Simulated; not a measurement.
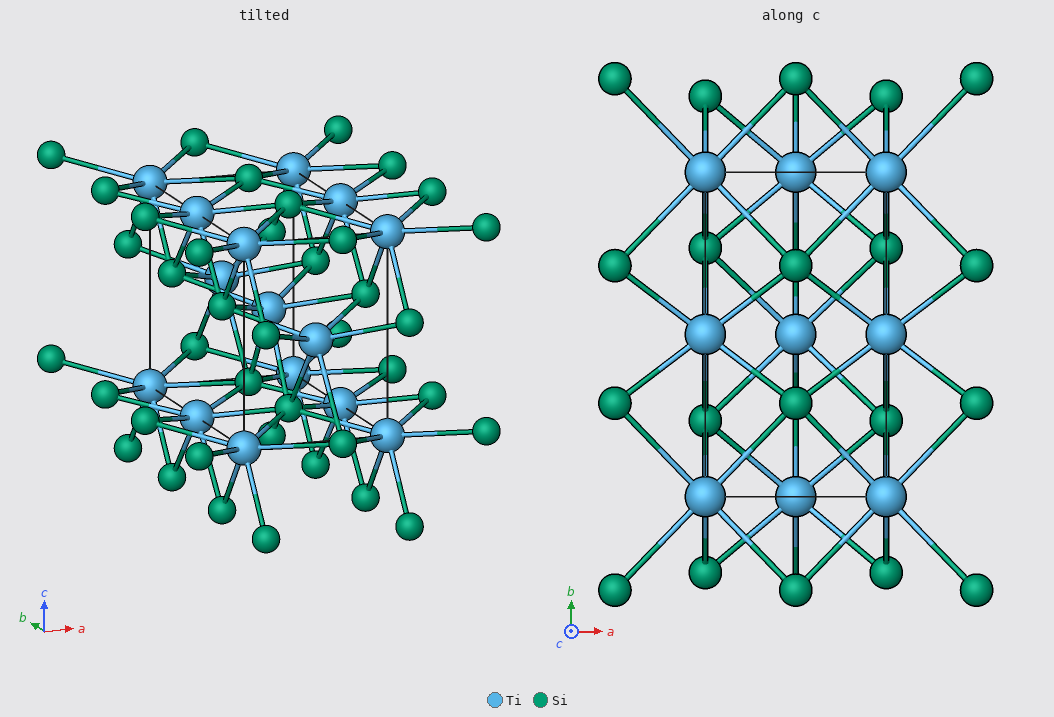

View slightly off an axis and along the c axis, drawn as a ball-and-stick model. The parallelepiped is the conventional unit cell. Some atoms of the next cells are drawn as well.

Caption:

The solid is TiSi. The structure has Pmm2 (No. 25) symmetry and a primitive orthorhombic lattice. The cell holds 8 atoms (4 Ti, 4 Si), Z = 4. The Ti atoms are each bonded to six Si. The Si atoms are each bonded to six Ti. Some metal-metal contacts may not be counted. The bonds build a three-dimensional framework.

The structure was taken from a structure as deposited in the Crystallography Open Database. Earlier steps of the study may have refined or changed the cell and positions. It was run through an electronic-structure code as a DFT input.

At this level of theory the cell isn't at rest (compressed, at 17 GPa and forces up to 3.4 eV/Å), so its distances can differ from those at equilibrium, the more so the softer the solid.

Timing: a run of the r2SCAN single point behind this (8 atoms in its input) took 18 s on 2 threads of Arm Neoverse V2, with a peak memory of 0.6 GiB. The host was shared with other jobs. The program was a development build.
